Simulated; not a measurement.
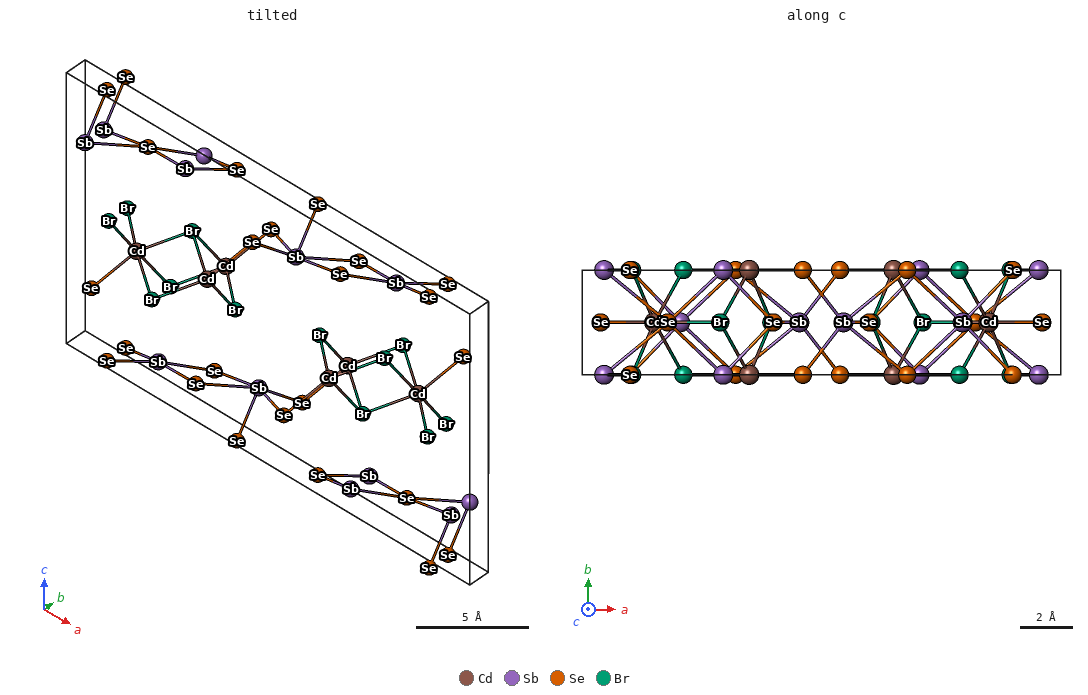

The image is a ball-and-stick drawing of a crystal, viewed slightly off an axis and along the c axis. The conventional unit cell is outlined; an atom on or near a face, edge or corner is repeated at each equivalent position.

The composition is CdSb₂Se₃Br₂.

Q: To which atoms is each Sb bonded?

A: Each Sb has five Se in a distorted square pyramidal arrangement at about 2.6 to 3.2 Å.

Q: What is the coordination of Cd?

A: Each Cd has five Br and one Se in a distorted octahedral arrangement (about 2.7 to 3.0 Å to Br, 2.7 Å to Se).

Q: In how many dimensions do the bonds extend?

A: The contacts within bonding distance build CdSb2Se3Br2 layers parallel to (10-1).

The initial geometry was a structure listed in the Materials Project. Earlier steps of the study may have refined or changed the cell and positions. A calculation with the program used it as input.

Run time: the PBE band structure behind this (16 atoms in its input) needed 19 s (wall time) on one NVIDIA H100 GPU, with 2 threads of AMD EPYC 7R13 (Zen 3). The host was shared, and the program was a development build.
